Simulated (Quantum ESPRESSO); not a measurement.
**Co: single-point calculation**

Co (2 atoms in the cell), computed with Kohn-Sham DFT of a periodic cell, LDA, GBRV 1.5 LDA, spin-polarised (Quantum ESPRESSO 7.5).

The structure derives from a Materials Project entry. The volume is scaled by 1.06.

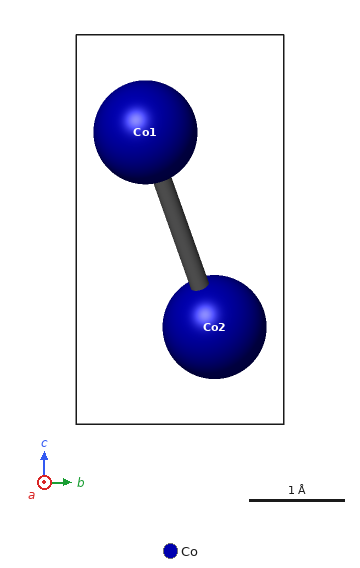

**Figure 1.** The structure as given in the input (ball-and-stick view of the cell of the calculation, along the a axis; atoms are numbered from 1 in the order of the input). Near neighbours in the crystal (not all of them lie inside the picture): Co has 12 Co at 2.51 to 2.52 Å.

Summary

```json
{"quantity": "outcome", "value": "converged"}
{"quantity": "space group (tolerance 0.01 Å)", "value": "P6₃/mmc (194)"}
{"quantity": "electrons treated", "value": "34"}
{"quantity": "free energy", "value": "−8118.1488 eV"}
{"quantity": "Fermi energy", "value": "17.190 eV"}
{"quantity": "gap on the k-point mesh", "value": "none (metallic)"}
{"quantity": "net moment of the cell", "value": "3.32 μB"}
{"quantity": "integrated absolute moment", "value": "3.59 μB"}
{"quantity": "pressure", "value": "−23.99 GPa"}
{"quantity": "largest force (length of the vector)", "value": "under 0.001 eV/Å"}
{"quantity": "hardware", "value": "2 threads of Arm Neoverse V1, 24 GiB of memory available, shared host"}
{"quantity": "wall time", "value": "44 s (CPU time 88 s)"}
{"quantity": "peak memory", "value": "0.26 GiB"}
```

Notes

The cell is under a tension of 24 GPa at this level, so it is not at its volume of zero pressure.

Input file
```
&CONTROL
  calculation = 'scf'
  prefix = 'pwscf'
  outdir = './tmp'
  pseudo_dir = './pseudo'
  tprnfor = .true.
  tstress = .true.
  disk_io = 'nowf'
/
&SYSTEM
  ibrav = 0
  nat = 2
  ntyp = 1
  ecutwfc = 56
  ecutrho = 448
  nbnd = 28
  occupations = 'smearing'
  smearing = 'fd'
  degauss = 0.00367493
  nspin = 2
  starting_magnetization(1) = 0.1176
/
&ELECTRONS
  conv_thr = 4d-10
  electron_maxstep = 120
  mixing_beta = 0.3
/
ATOMIC_SPECIES
Co    58.9332 co_lda_v1.2.uspp.F.UPF
CELL_PARAMETERS angstrom
   2.5204827983    0.0000000000    0.0000000000
  -1.2602413992    2.1828021331    0.0000000000
   0.0000000000    0.0000000000    4.1000100648
ATOMIC_POSITIONS crystal
Co     0.6666666667    0.3333333333    0.7500000000
Co     0.3333333333    0.6666666667    0.2500000000
K_POINTS automatic
12 12 7 0 0 0
```

Launch command:
```bash
OMP_NUM_THREADS=1 mpirun -n 2 pw.x -nk 2 -in pw.in > pw.out
```

Output
```
This program is part of the open-source Quantum ESPRESSO suite
     for quantum simulation of materials; please cite
         "P. Giannozzi et al., J. Phys.:Condens. Matter 21 395502 (2009);
         "P. Giannozzi et al., J. Phys.:Condens. Matter 29 465901 (2017);
         "P. Giannozzi et al., J. Chem. Phys. 152 154105 (2020);
          URL
     in publications or presentations arising from this work. More details at

     Message from routine setup:
     using ibrav=0 with symmetry is DISCOURAGED, use correct ibrav instead

     K-points division:     npool     =       2
     Subspace diagonalization in iterative solution of the eigenvalue problem:
     a serial algorithm will be used

     G-vector sticks info
     --------------------
     sticks:   dense  smooth     PW     G-vecs:    dense   smooth      PW
     Sum         703     349    109                24299     8617    1545

     Using Slab Decomposition

     bravais-lattice index     =            0
     lattice parameter (alat)  =       4.7630  a.u.
     unit-cell volume          =     152.2228 (a.u.)^3
     number of atoms/cell      =            2
     number of atomic types    =            1
     number of electrons       =        34.00
     number of Kohn-Sham states=           28
     kinetic-energy cutoff     =      56.0000  Ry
     charge density cutoff     =     448.0000  Ry
     scf convergence threshold =      4.0E-10
     mixing beta               =       0.3000
     number of iterations used =            8  plain     mixing
     Exchange-correlation= SLA  PZ   NOGX NOGC
                           (   1   1   0   0   0   0   0)

     celldm(1)=   4.763022  celldm(2)=   0.000000  celldm(3)=   0.000000
     celldm(4)=   0.000000  celldm(5)=   0.000000  celldm(6)=   0.000000

     crystal axes: (cart. coord. in units of alat)
               a(1) = (   1.000000   0.000000   0.000000 )
               a(2) = (  -0.500000   0.866025   0.000000 )
               a(3) = (   0.000000   0.000000   1.626676 )

     reciprocal axes: (cart. coord. in units 2 pi/alat)
               b(1) = (  1.000000  0.577350 -0.000000 )
               b(2) = (  0.000000  1.154701  0.000000 )
               b(3) = (  0.000000 -0.000000  0.614750 )

     PseudoPot. # 1 for Co read from file:
     co_lda_v1.2.uspp.F.UPF
     Pseudo is Ultrasoft + core correction, Zval = 17.0
     Generated by new atomic code, or converted to UPF format
     Using radial grid of  863 points,  6 beta functions with:
                l(1) =   0
                l(2) =   0
                l(3) =   1
                l(4) =   1
                l(5) =   2
                l(6) =   2
     Q(r) pseudized with  8 coefficients,  rinner =    1.200   1.200   1.200
                                                       1.200   1.200

     atomic species   valence    mass     pseudopotential
     Co               17.00    58.93320     Co( 1.00)

     Starting magnetic structure
     atomic species   magnetization
     Co              0.118

     24 Sym. Ops., with inversion, found (12 have fractional translation)

   Cartesian axes

     site n.     atom                  positions (alat units)
         1        Co     tau(   1) = (   0.5000000   0.2886751   1.2200074  )
         2        Co     tau(   2) = (  -0.0000000   0.5773503   0.4066691  )

     number of k points=    76  Fermi-Dirac smearing, width (Ry)=  0.0037
                       cart. coord. in units 2pi/alat
        k(    1) = (   0.0000000   0.0000000   0.0000000), wk =   0.0009921
        k(    2) = (   0.0000000   0.0000000   0.0878215), wk =   0.0019841
        k(    3) = (   0.0000000   0.0000000   0.1756430), wk =   0.0019841
        k(    4) = (   0.0000000   0.0000000   0.2634645), wk =   0.0019841
        k(    5) = (   0.0000000   0.0962250   0.0000000), wk =   0.0059524
        k(    6) = (   0.0000000   0.0962250   0.0878215), wk =   0.0119048
        k(    7) = (   0.0000000   0.0962250   0.1756430), wk =   0.0119048
        k(    8) = (   0.0000000   0.0962250   0.2634645), wk =   0.0119048
        k(    9) = (   0.0000000   0.1924501   0.0000000), wk =   0.0059524
        k(   10) = (   0.0000000   0.1924501   0.0878215), wk =   0.0119048
        k(   11) = (   0.0000000   0.1924501   0.1756430), wk =   0.0119048
        k(   12) = (   0.0000000   0.1924501   0.2634645), wk =   0.0119048
        k(   13) = (   0.0000000   0.2886751   0.0000000), wk =   0.0059524
        k(   14) = (   0.0000000   0.2886751   0.0878215), wk =   0.0119048
        k(   15) = (   0.0000000   0.2886751   0.1756430), wk =   0.0119048
        k(   16) = (   0.0000000   0.2886751   0.2634645), wk =   0.0119048
        k(   17) = (   0.0000000   0.3849002   0.0000000), wk =   0.0059524
        k(   18) = (   0.0000000   0.3849002   0.0878215), wk =   0.0119048
        k(   19) = (   0.0000000   0.3849002   0.1756430), wk =   0.0119048
        k(   20) = (   0.0000000   0.3849002   0.2634645), wk =   0.0119048
        k(   21) = (   0.0000000   0.4811252   0.0000000), wk =   0.0059524
        k(   22) = (   0.0000000   0.4811252   0.0878215), wk =   0.0119048
        k(   23) = (   0.0000000   0.4811252   0.1756430), wk =   0.0119048
        k(   24) = (   0.0000000   0.4811252   0.2634645), wk =   0.0119048
        k(   25) = (   0.0000000  -0.5773503   0.0000000), wk =   0.0029762
        k(   26) = (   0.0000000  -0.5773503   0.0878215), wk =   0.0059524
        k(   27) = (   0.0000000  -0.5773503   0.1756430), wk =   0.0059524
        k(   28) = (   0.0000000  -0.5773503   0.2634645), wk =   0.0059524
        k(   29) = (   0.0833333   0.1443376   0.0000000), wk =   0.0059524
        k(   30) = (   0.0833333   0.1443376   0.0878215), wk =   0.0119048
        k(   31) = (   0.0833333   0.1443376   0.1756430), wk =   0.0119048
        k(   32) = (   0.0833333   0.1443376   0.2634645), wk =   0.0119048
        k(   33) = (   0.0833333   0.2405626   0.0000000), wk =   0.0119048
        k(   34) = (   0.0833333   0.2405626   0.0878215), wk =   0.0238095
        k(   35) = (   0.0833333   0.2405626   0.1756430), wk =   0.0238095
        k(   36) = (   0.0833333   0.2405626   0.2634645), wk =   0.0238095
        k(   37) = (   0.0833333   0.3367877   0.0000000), wk =   0.0119048
        k(   38) = (   0.0833333   0.3367877   0.0878215), wk =   0.0238095
        k(   39) = (   0.0833333   0.3367877   0.1756430), wk =   0.0238095
        k(   40) = (   0.0833333   0.3367877   0.2634645), wk =   0.0238095
        k(   41) = (   0.0833333   0.4330127   0.0000000), wk =   0.0119048
        k(   42) = (   0.0833333   0.4330127   0.0878215), wk =   0.0238095
        k(   43) = (   0.0833333   0.4330127   0.1756430), wk =   0.0238095
        k(   44) = (   0.0833333   0.4330127   0.2634645), wk =   0.0238095
        k(   45) = (   0.0833333   0.5292377   0.0000000), wk =   0.0119048
        k(   46) = (   0.0833333   0.5292377   0.0878215), wk =   0.0238095
        k(   47) = (   0.0833333   0.5292377   0.1756430), wk =   0.0238095
        k(   48) = (   0.0833333   0.5292377   0.2634645), wk =   0.0238095
        k(   49) = (   0.1666667   0.2886751   0.0000000), wk =   0.0059524
        k(   50) = (   0.1666667   0.2886751   0.0878215), wk =   0.0119048
        k(   51) = (   0.1666667   0.2886751   0.1756430), wk =   0.0119048
        k(   52) = (   0.1666667   0.2886751   0.2634645), wk =   0.0119048
        k(   53) = (   0.1666667   0.3849002   0.0000000), wk =   0.0119048
        k(   54) = (   0.1666667   0.3849002   0.0878215), wk =   0.0238095
        k(   55) = (   0.1666667   0.3849002   0.1756430), wk =   0.0238095
        k(   56) = (   0.1666667   0.3849002   0.2634645), wk =   0.0238095
        k(   57) = (   0.1666667   0.4811252   0.0000000), wk =   0.0119048
        k(   58) = (   0.1666667   0.4811252   0.0878215), wk =   0.0238095
        k(   59) = (   0.1666667   0.4811252   0.1756430), wk =   0.0238095
        k(   60) = (   0.1666667   0.4811252   0.2634645), wk =   0.0238095
        k(   61) = (   0.1666667   0.5773503   0.0000000), wk =   0.0059524
        k(   62) = (   0.1666667   0.5773503   0.0878215), wk =   0.0119048
        k(   63) = (   0.1666667   0.5773503   0.1756430), wk =   0.0119048
        k(   64) = (   0.1666667   0.5773503   0.2634645), wk =   0.0119048
        k(   65) = (   0.2500000   0.4330127   0.0000000), wk =   0.0059524
        k(   66) = (   0.2500000   0.4330127   0.0878215), wk =   0.0119048
        k(   67) = (   0.2500000   0.4330127   0.1756430), wk =   0.0119048
        k(   68) = (   0.2500000   0.4330127   0.2634645), wk =   0.0119048
        k(   69) = (   0.2500000   0.5292377   0.0000000), wk =   0.0119048
        k(   70) = (   0.2500000   0.5292377   0.0878215), wk =   0.0238095
        k(   71) = (   0.2500000   0.5292377   0.1756430), wk =   0.0238095
        k(   72) = (   0.2500000   0.5292377   0.2634645), wk =   0.0238095
        k(   73) = (   0.3333333   0.5773503   0.0000000), wk =   0.0019841
        k(   74) = (   0.3333333   0.5773503   0.0878215), wk =   0.0039683
        k(   75) = (   0.3333333   0.5773503   0.1756430), wk =   0.0039683
        k(   76) = (   0.3333333   0.5773503   0.2634645), wk =   0.0039683

     Dense  grid:    24299 G-vectors     FFT dimensions: (  36,  36,  54)

     Smooth grid:     8617 G-vectors     FFT dimensions: (  24,  24,  40)

     Check: negative core charge=   -0.000036
     Generating pointlists ...
     new r_m :   0.4114 (alat units)  1.9597 (a.u.) for type    1

     Initial potential from superposition of free atoms

     starting charge      32.0000, renormalised to      34.0000
     Starting wfcs are   26 randomized atomic wfcs +    2 random wfcs

     Self-consistent Calculation

     iteration #  1     ecut=    56.00 Ry     beta= 0.30
     Davidson diagonalization with overlap
     ethr =  1.00E-02,  avg # of iterations =  4.7

     total energy              =    -593.18858184 Ry
     estimated scf accuracy    <      15.42403656 Ry

     total magnetization       =     2.05 Bohr mag/cell
     absolute magnetization    =     2.10 Bohr mag/cell

     iteration #  2     ecut=    56.00 Ry     beta= 0.30
     Davidson diagonalization with overlap
     ethr =  1.00E-02,  avg # of iterations =  2.1

     total energy              =    -596.51369506 Ry
     estimated scf accuracy    <       0.89875177 Ry

     total magnetization       =     3.06 Bohr mag/cell
     absolute magnetization    =     3.20 Bohr mag/cell

     iteration #  3     ecut=    56.00 Ry     beta= 0.30
     Davidson diagonalization with overlap
     ethr =  2.64E-03,  avg # of iterations =  1.1

     total energy              =    -596.67116332 Ry
     estimated scf accuracy    <       0.00965285 Ry

     total magnetization       =     3.27 Bohr mag/cell
     absolute magnetization    =     3.43 Bohr mag/cell

     iteration #  4     ecut=    56.00 Ry     beta= 0.30
     Davidson diagonalization with overlap
     ethr =  2.84E-05,  avg # of iterations =  3.4

     total energy              =    -596.67241068 Ry
     estimated scf accuracy    <       0.00292771 Ry

     total magnetization       =     3.27 Bohr mag/cell
     absolute magnetization    =     3.45 Bohr mag/cell

     iteration #  5     ecut=    56.00 Ry     beta= 0.30
     Davidson diagonalization with overlap
     ethr =  8.61E-06,  avg # of iterations =  1.8

     total energy              =    -596.67283138 Ry
     estimated scf accuracy    <       0.00036089 Ry

     total magnetization       =     3.30 Bohr mag/cell
     absolute magnetization    =     3.54 Bohr mag/cell

     iteration #  6     ecut=    56.00 Ry     beta= 0.30
     Davidson diagonalization with overlap
     ethr =  1.06E-06,  avg # of iterations =  1.1

     total energy              =    -596.67288535 Ry
     estimated scf accuracy    <       0.00021394 Ry

     total magnetization       =     3.30 Bohr mag/cell
     absolute magnetization    =     3.54 Bohr mag/cell

     iteration #  7     ecut=    56.00 Ry     beta= 0.30
     Davidson diagonalization with overlap
     ethr =  6.29E-07,  avg # of iterations =  1.5

     total energy              =    -596.67292890 Ry
     estimated scf accuracy    <       0.00002150 Ry

     total magnetization       =     3.31 Bohr mag/cell
     absolute magnetization    =     3.58 Bohr mag/cell

     iteration #  8     ecut=    56.00 Ry     beta= 0.30
     Davidson diagonalization with overlap
     ethr =  6.32E-08,  avg # of iterations =  1.2

     total energy              =    -596.67293236 Ry
     estimated scf accuracy    <       0.00000364 Ry

     total magnetization       =     3.31 Bohr mag/cell
     absolute magnetization    =     3.58 Bohr mag/cell

     iteration #  9     ecut=    56.00 Ry     beta= 0.30
     Davidson diagonalization with overlap
     ethr =  1.07E-08,  avg # of iterations =  1.9

     total energy              =    -596.67293347 Ry
     estimated scf accuracy    <       0.00000017 Ry

     total magnetization       =     3.32 Bohr mag/cell
     absolute magnetization    =     3.58 Bohr mag/cell

     iteration # 10     ecut=    56.00 Ry     beta= 0.30
     Davidson diagonalization with overlap
     ethr =  5.05E-10,  avg # of iterations =  2.0

     total energy              =    -596.67293351 Ry
     estimated scf accuracy    <       0.00000002 Ry

     total magnetization       =     3.32 Bohr mag/cell
     absolute magnetization    =     3.58 Bohr mag/cell

     iteration # 11     ecut=    56.00 Ry     beta= 0.30
     Davidson diagonalization with overlap
     ethr =  7.22E-11,  avg # of iterations =  1.4

     total energy              =    -596.67293351 Ry
     estimated scf accuracy    <          5.0E-10 Ry

     total magnetization       =     3.32 Bohr mag/cell
     absolute magnetization    =     3.59 Bohr mag/cell

     iteration # 12     ecut=    56.00 Ry     beta= 0.30
     Davidson diagonalization with overlap
     ethr =  1.46E-12,  avg # of iterations =  2.0

     Magnetic moment per site  (integrated on atomic sphere of radius R)
     atom   1 (R=0.411)  charge= 15.6379  magn=  1.7206
     atom   2 (R=0.411)  charge= 15.6379  magn=  1.7206

     End of self-consistent calculation

     Number of k-points >= 100: set verbosity='high' to print the bands.

     the Fermi energy is    17.1904 ev

!    total energy              =    -596.67293352 Ry
     estimated scf accuracy    <          2.7E-10 Ry
     smearing contrib. (-TS)   =      -0.00115834 Ry
     internal energy E=F+TS    =    -596.67177517 Ry

     The total energy is F=E-TS. E is the sum of the following terms:
     one-electron contribution =    -317.60803354 Ry
     hartree contribution      =     179.26483545 Ry
     xc contribution           =     -64.41705298 Ry
     ewald contribution        =    -393.91152411 Ry

     total magnetization       =     3.32 Bohr mag/cell
     absolute magnetization    =     3.59 Bohr mag/cell

     convergence has been achieved in  12 iterations

     Forces acting on atoms (cartesian axes, Ry/au):

     atom    1 type  1   force =    -0.00000000   -0.00000000    0.00000000
     atom    2 type  1   force =     0.00000000    0.00000000    0.00000000

     Total force =     0.000000     Total SCF correction =     0.000000

     Computing stress (Cartesian axis) and pressure

          total   stress  (Ry/bohr**3)                   (kbar)     P=     -239.94
  -0.00157480  -0.00000000   0.00000000         -231.66       -0.00        0.00
  -0.00000000  -0.00157480   0.00000000           -0.00     -231.66        0.00
   0.00000000   0.00000000  -0.00174373            0.00        0.00     -256.51

=------------------------------------------------------------------------------=
   JOB DONE.
=------------------------------------------------------------------------------=
```

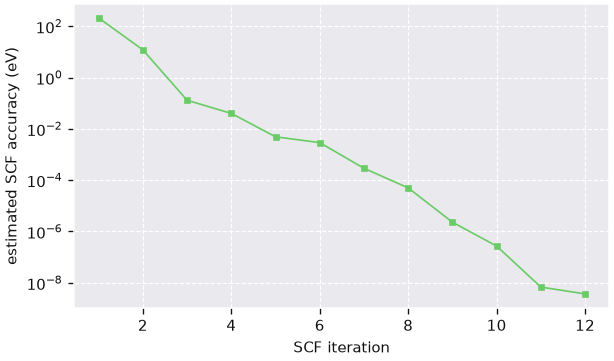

**Figure 2.** Convergence of the self-consistent field: estimated SCF accuracy against the iteration. The field takes 12 iterations in all.
